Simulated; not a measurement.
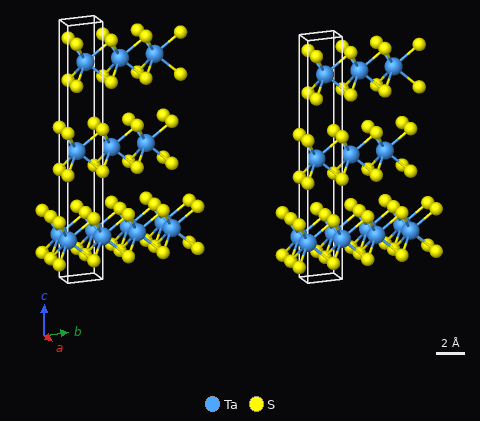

Two geometries of a crystal of TaS2 (set up in R3m), drawn at one scale. One is the start of a relaxation, the other its converged end. Style: ball-and-stick. Shown: the conventional cell (3 times the calculation's cell), repeated 1 × 3 × 1 with one cell outlined, slightly off an axis. Lengths and directions refer to the drawn axes.

Theory: DFT PBE+D3(BJ), scalar-relativistic, plane waves, PAW. Settings: plane-wave cutoff 420 eV; k-point mesh 12 × 12 × 12; occupations gaussian; smearing width 0.1 eV; no spin polarisation; cell and atoms relaxed; force threshold 0.02 eV/Å; at most 70 steps.

### Which of the two is the end point?

The right one is the relaxed one. The largest move relative to the cell is that of an S atom, 0.11 Å along +c. Ta stays in place. Cell: a = b 3.338 → 3.300 Å (−1.1 %), c 18.985 → 17.880 Å (−5.8 %). Volume −7.9 %. Some distances before and after: Ta–Ta 3.338 → 3.300 Å, S–Ta 2.473 → 2.465 Å. The space group stays R3m (No. 160). Over 5 accepted moves (7 points after the start) the energy falls by 14.9 meV per atom. The largest force component goes from 0.2 to 0.00054 eV/Å. Pressure: −1.76 GPa at the start and −0.01 GPa at the end. The line search rejected the trial step at point 1 of the run. The SCF was repeated once at an unchanged geometry on a basis and grid sized afresh for the cell, which shifted the energy by 0.2 meV per atom at most.

The PBE+D3(BJ) cell relaxation behind this (3 atoms in its input) took 63 s of wall time on 2 threads of Arm Neoverse V2, with a peak memory of 0.52 GiB. Command: `dft run input.yaml --threads 2 --pin off --max-ram 5120MiB --backend cpu --events-out ev --progress --plain --runs-dir out`. The host was shared with other jobs. The program was a development build.
